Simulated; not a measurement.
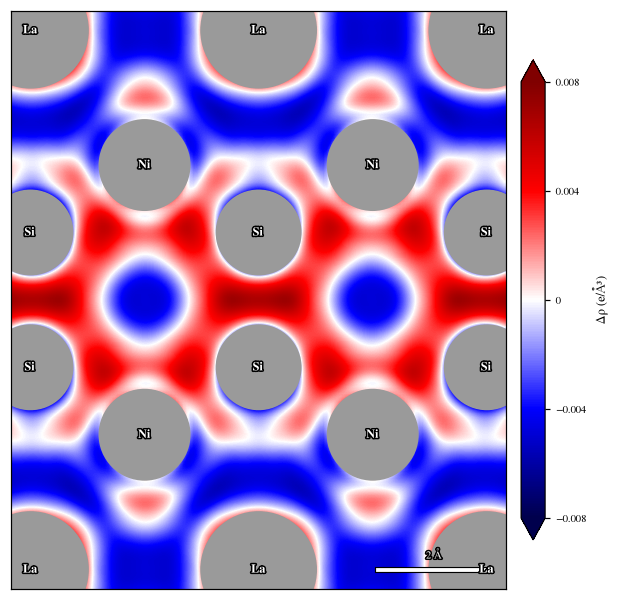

LaSi$_{2}$Ni$_{2}$: difference of two self-consistent densities at the same geometry, ρ(r2SCAN) − ρ(PBE), on the (100) plane of the conventional cell. Grey discs cover the cores, where the PAW densities can't be compared. Cores are masked to 1.0 Å (La), 0.8 Å (Si) and 0.8 Å (Ni).

Space group I4/mmm; not relaxed (largest force 0.8 eV/Å); spin-polarised.

Both runs: unnamed code, scalar-relativistic, plane waves and PAW, same cutoff, k-points and PAW files (made with PBE).

**What differs between the two levels of theory?**

Against PBE, and outside the masked cores, the largest gain, 0.007 e/Å³, lies 1.3 Å from a silicon nucleus, and the largest loss, 0.006 e/Å³, lies 1.6 Å from a lanthanum nucleus and 1.7 Å from a nickel one.
Bader charges are La +1.43, Si −0.30 and Ni −0.41 e with PBE and La +1.52, Si −0.34 and Ni −0.42 e with r2SCAN. Among metals such charges hang on how the charge between the atoms is shared out.
At this volume the pressure is 0 GPa with PBE and −1 GPa with r2SCAN.

Of two timed runs behind this (inputs of 5 atoms), the shorter took 63 s of wall time and the longer 1.9 min, on 2 threads of Arm Neoverse V1. The hosts were shared, so the times are rough. The program was a development build.
